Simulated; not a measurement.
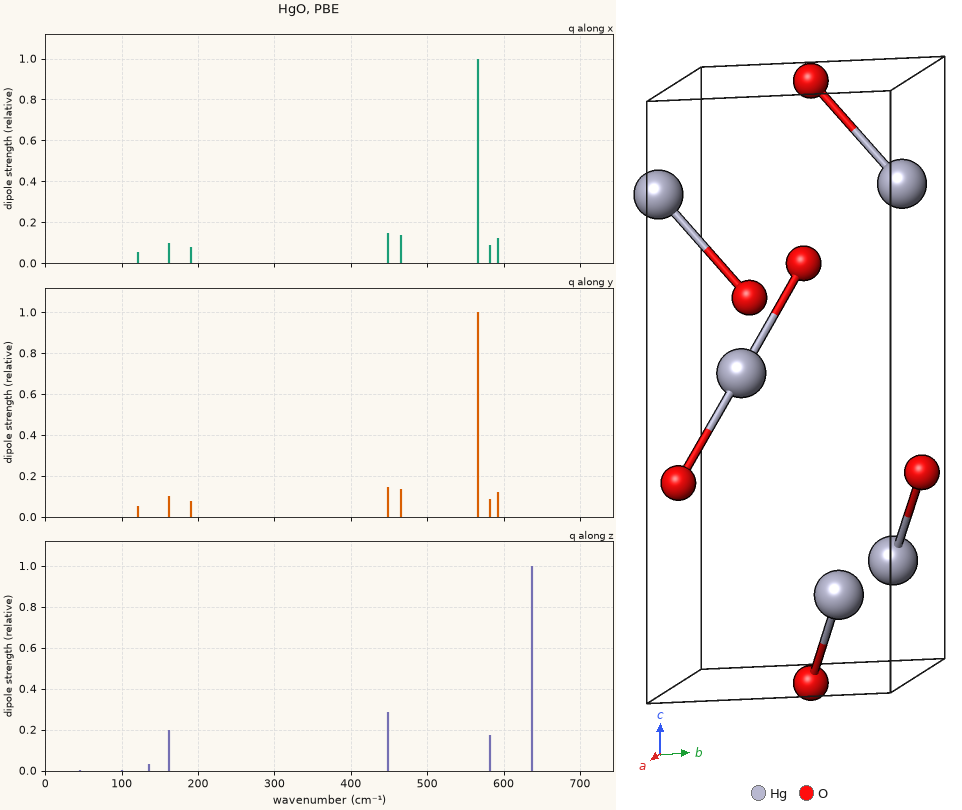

Plotted: polar optical modes, transverse and longitudinal, for each direction of approach to the zone centre for HgO, space group P3_121 (No. 152). Each panel is scaled to its strongest line. The conventional cell is drawn beside the plot.

The given structure:
```xyz
6
Lattice="3.7782 0.0000 0.0000 -1.8891 3.2720 0.0000 0.0000 0.0000 8.9814" Properties=species:S:1:pos:R:3 pbc="T T T"
Hg    0.4007    0.6940    4.4907
Hg   -1.4884    2.5780    1.4969
Hg    2.9769    0.0000    7.4845
O     1.0942    1.8952    0.0000
O    -0.7949    1.3768    5.9876
O     1.5898    0.0000    2.9938
```

Computed with an electronic-structure code: optical phonons of an insulator on the approach to the zone centre along x, y and z with the field of polar modes, imaginary frequencies are negative; plane waves with PAW datasets. Level: PBE, no spin polarisation.

```json
{"setting": "wave cutoff", "value": "420 eV"}
{"setting": "k mesh", "value": "9×9×4"}
{"setting": "occupations", "value": "fixed"}
{"setting": "volume relative to the relaxed cell", "value": "0.98"}
```

Where do the polar lines stronger than 2 % of the strongest lie for each direction?

Along x the polar lines lie at 121.6, 161.7, 190.9, 448.2, 466.1, 566.6, 582.0, 592.2 cm⁻¹; along y the polar lines lie at 121.6, 161.7, 190.9, 448.2, 466.1, 566.6, 582.0, 592.2 cm⁻¹; along z the polar lines lie at 135.2, 161.7, 448.2, 582.0, 637.3 cm⁻¹.

Keep in mind: odd k mesh can miss points on the zone edge.

Run time: the PBE phonon run behind this took 8.9 min of wall time on 2 threads (processor not recorded). The program was a development build.
